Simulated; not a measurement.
Input

```
crystal:
  lattice:
    - [-5.627339259, -3.248945836, 6.5013327979]
    - [5.627339259, -3.248945836, 6.5013327979]
    - [0.0, 6.497891672, 6.5013327979]
  atoms:
    - { symbol: Ti, position: [0.6762278838, -0.0083497012, 0.3382509696], spin: 2.0 }
    - { symbol: Pt, position: [0.6666666667, 0.6666666667, 0.6666666667] }
    - { symbol: Pt, position: [0.3333333333, 0.3333333333, 0.3333333333] }
    - { symbol: Pt, position: [1.0, 0.6666666667, 0.3333333333] }
    - { symbol: Pt, position: [0.3333333333, 0.0, 0.6666666667] }
    - { symbol: Pt, position: [0.6666666667, 0.3333333333, 0.0] }
    - { symbol: Pt, position: [0.3333333333, 0.6666666667, 0.0] }
    - { symbol: Pt, position: [1.0, 0.3333333333, 0.6666666667] }
    - { symbol: Pt, position: [1.0, 0.0, 0.0] }
    - { symbol: Se, position: [0.7235117776, 0.7074987741, 0.3748154801] }
    - { symbol: Se, position: [0.7107880284, 0.3774546951, 0.7107880284] }
    - { symbol: Se, position: [0.3798643792, 0.0467218345, 0.3690712206] }
    - { symbol: Se, position: [0.0441213618, 0.3774546951, 0.3774546951] }
    - { symbol: Se, position: [0.3774546951, 0.7107880284, 0.7107880284] }
    - { symbol: Se, position: [0.7117102024, 0.0436474722, 0.0391094449] }
    - { symbol: Se, position: [0.3774546951, 0.3774546951, 0.0441213618] }
    - { symbol: Se, position: [0.0441213618, 0.0441213618, 0.7107880284] }
    - { symbol: Se, position: [0.0441213618, 0.7107880284, 0.0441213618] }
    - { symbol: Se, position: [0.6285765332, 0.2905232109, 0.2849850293] }
    - { symbol: Se, position: [0.6290147039, 0.9520522106, 0.6151968511] }
    - { symbol: Se, position: [0.2892119716, 0.6225453049, 0.2892119716] }
    - { symbol: Se, position: [0.9530996893, 0.9430921246, 0.2979324243] }
    - { symbol: Se, position: [0.2892119716, 0.2892119716, 0.6225453049] }
    - { symbol: Se, position: [0.6225453049, 0.6225453049, 0.9558786382] }
    - { symbol: Se, position: [0.2892119716, 0.9558786382, 0.9558786382] }
    - { symbol: Se, position: [0.9558786382, 0.6225453049, 0.6225453049] }
    - { symbol: Se, position: [0.9558786382, 0.2892119716, 0.9558786382] }
  host:
    lattice:
      - [3.751559506, 0.0, 0.0]
      - [-1.875779753, 3.248945836, 0.0]
      - [0.0, 0.0, 6.5013327979]
    atoms:
      - { symbol: Pt, position: [0.0, 0.0, 0.0] }
      - { symbol: Se, position: [0.6666666667, 0.3333333333, 0.799030752] }
      - { symbol: Se, position: [0.3333333333, 0.6666666667, 0.200969248] }
basis:
  ecutwfc: 420
  xc_grid: 2
kpoints:
  mp_grid: { grid: [2, 2, 2], shift: [0.5, 0.5, 0.5] }
hamiltonian:
  xc: pbe
scf:
  occupations: { method: gaussian, width: 0.01 }
output:
  forces: true
  stress: false
  eigenvalues: true
  populations: true
  charged_corrections:
    defect_position: [0.66666667, 0.0, 0.33333333]
    epsilon: [[17.6831, 0.0, 0.0], [0.0, 17.6831, 0.0], [0.0, 0.0, 5.238]]
  write_density: true
  write_potential: true
  elf: true
  volumetric_format: npy
magnetization:
  spin_polarized: true
relax:
  adjacent_minimum: "off"
  f_tol: 0.025
  max_steps: 45
```

Launched as:

```sh
dft run input.yaml --threads 4 --pin off --max-ram 10240MiB --backend cpu --events-out ev --progress --plain --runs-dir out
```

The fields are those of the run's last geometry, not of the input's.

The program warned that a starting moment wasn't kept; spin-polarised, but the moments vanished.

Level of theory: DFT PBE, scalar-relativistic, plane waves, PAW.

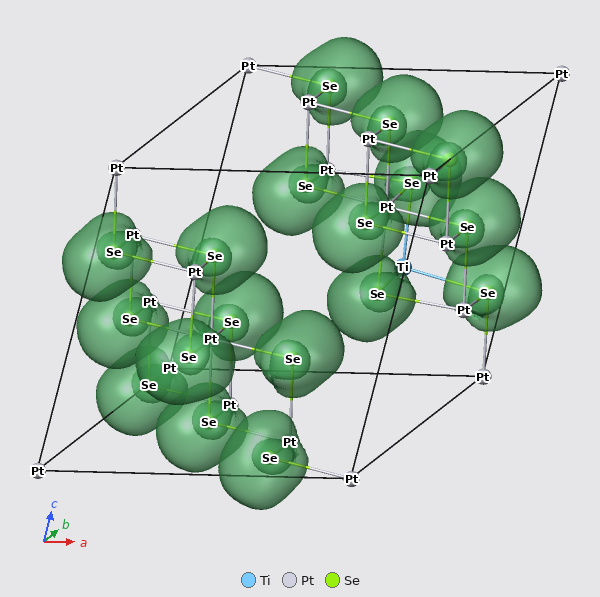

TiPt₈Se₁₈ (cell with a defect). Isosurface of the electron localisation function at 0.65 (green), seen at an oblique angle. Core shells and regions of very low density are left out. Sticks mark near contacts.

### Describe the localisation domains.

The surface consists of 18 regions wrapped around Se (the valence shell of each), counted in one cell of 27 atoms. Regions shared between cells count once. Profiles from the grid: Ti–Se (2.50 Å): the ELF is about 0.60 at the midpoint. Pt–Se (2.52 Å): the ELF is about 0.50 at the midpoint.

### Does the calculation give a band gap?

It is gapped, with a Kohn–Sham gap of 0.94 eV on the k-point mesh (the band edges may lie off the mesh, which would make the gap smaller).

Timing: the PBE relaxation behind this (27 atoms in its input) took 5.7 min of wall time on 4 threads of Intel Xeon 6975P-C (Granite Rapids), with a peak memory of 4.1 GiB. The machine was shared, and the program was a development build.
